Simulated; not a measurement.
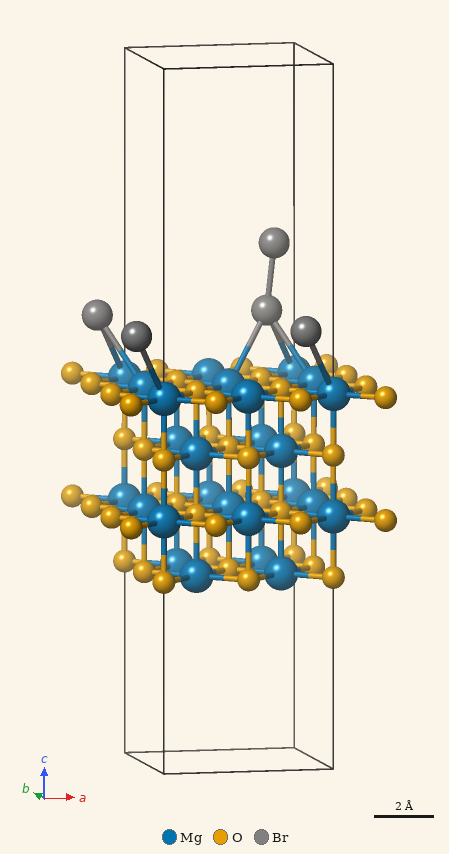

The image is a ball-and-stick drawing of a crystal, viewed from the side at a slight tilt. One simulation cell is framed, with atoms on its boundary repeated. Some atoms of the next cells are drawn as well.

Mg8BrO8, a = 5.95 Å, b = 5.95 Å, c = 24.31 Å, α = 90.00°, β = 90.00°, γ = 90.00°.

The numbers come from DFT PBE+D3(BJ), scalar-relativistic, plane waves, PAW, using plane waves to 420 eV, k-points on a 3×3×1 grid, Gaussian smearing of 0.05 eV, no spin polarisation.

Question: Metal or not?

Answer: A semiconductor at this level, with a gap of 2.52 eV on the k-mesh (the true edges may lie between mesh points, so the gap can be somewhat smaller).

The starting point was a structure based on an entry of the Crystallography Open Database, from which, or from its relaxed cell, a slab was cut and an adsorbate added. The atoms were relaxed in a fixed cell with DFT PBE+D3(BJ), scalar-relativistic, plane waves, PAW, but for 16 held in place.

The PBE+D3(BJ) relaxation behind this (34 atoms in its input) took 10 min (wall time) on 4 threads of AMD EPYC 7R43 (Zen 3), with a peak memory of 2.9 GiB. The host was shared, so the time is rough. The program was a development build.
